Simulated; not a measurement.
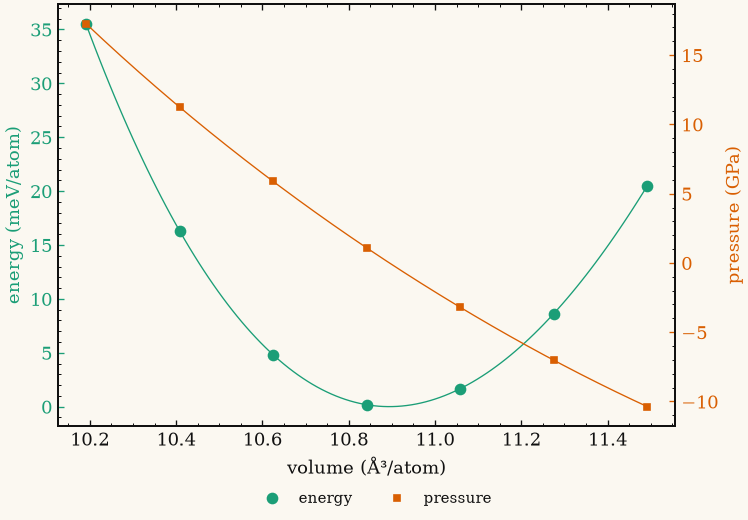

The plot gives the computed energy and pressure against volume for Co, space group Fm-3m (No. 225).

Cell as given: a = 2.484 Å, b = 2.484 Å, c = 2.484 Å, α = 60.00°, β = 60.00°, γ = 60.00°; 1 atom.

How it was computed, with an electronic-structure code: plane-wave DFT, collinear spins; energies at scaled volumes of the given cell, shape and fractions fixed, counted from the fit's minimum, third-order Birch-Murnaghan fit. Level: PBE, collinear spin.

```csv
setting,value
k mesh,13×13×13
occupations,Fermi–Dirac
smearing width,0.05 eV
potentials,built-in PAW
wave cutoff,420 eV
density cutoff,1680 eV
```

Give the values behind the plot as a table.

```json
{"volume (Å³/atom)": "10.19", "energy (meV/atom)": "35.54", "pressure (GPa)": "17.27"}
{"volume (Å³/atom)": "10.41", "energy (meV/atom)": "16.34", "pressure (GPa)": "11.25"}
{"volume (Å³/atom)": "10.62", "energy (meV/atom)": "4.83", "pressure (GPa)": "5.89"}
{"volume (Å³/atom)": "10.84", "energy (meV/atom)": "0.17", "pressure (GPa)": "1.09"}
{"volume (Å³/atom)": "11.06", "energy (meV/atom)": "1.66", "pressure (GPa)": "-3.20"}
{"volume (Å³/atom)": "11.28", "energy (meV/atom)": "8.62", "pressure (GPa)": "-7.02"}
{"volume (Å³/atom)": "11.49", "energy (meV/atom)": "20.47", "pressure (GPa)": "-10.37"}
```

Cost: the PBE equation of state behind this took 14 s on one thread of Intel Xeon Platinum 8488C (Sapphire Rapids). The host was shared, so the time is rough. The program was a development build.
